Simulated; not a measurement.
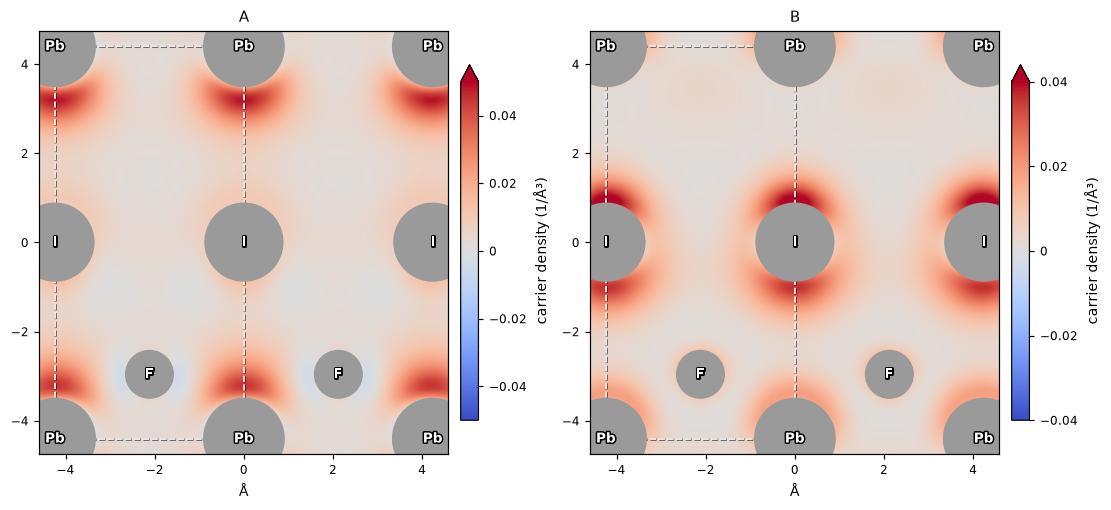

PbIF, doped once with holes and once with electrons (0.1 e in the calculation's cell of 6 atoms, uniform background, atoms fixed). Each panel shows the carrier's density (positive where it sits) on the (010) plane of the conventional cell; grey discs cover the cores. Cores are masked to 0.9 Å (Pb), 0.9 Å (I) and 0.6 Å (F).

Space group P4/nmm.

Level of theory: DFT r2SCAN, scalar-relativistic, plane waves, PAW.

Question: Which panel shows the hole and which the electron?

Answer: A is the electron: outside the cores it is densest 1.1 Å from a lead nucleus; it divides as Pb about 45 %, I about 40 % and F about 15 %. B is the hole: outside the cores it is densest at the edge of the masked core of I; it divides as I about 70 %, Pb about 20 % and F about 10 %. Shares are sums over atomic cells sized by the Bader volumes, which fill 30 % (Pb), 55 % (I) and 15 % (F) of the cell, so only an excess over these marks a preference; they are shares of the net change, screening included, and the band-edge orbitals themselves can be more concentrated.

Run times: 47 s (electron) and 48 s (hole), on 2 threads of Arm Neoverse N1, with other jobs on the host.
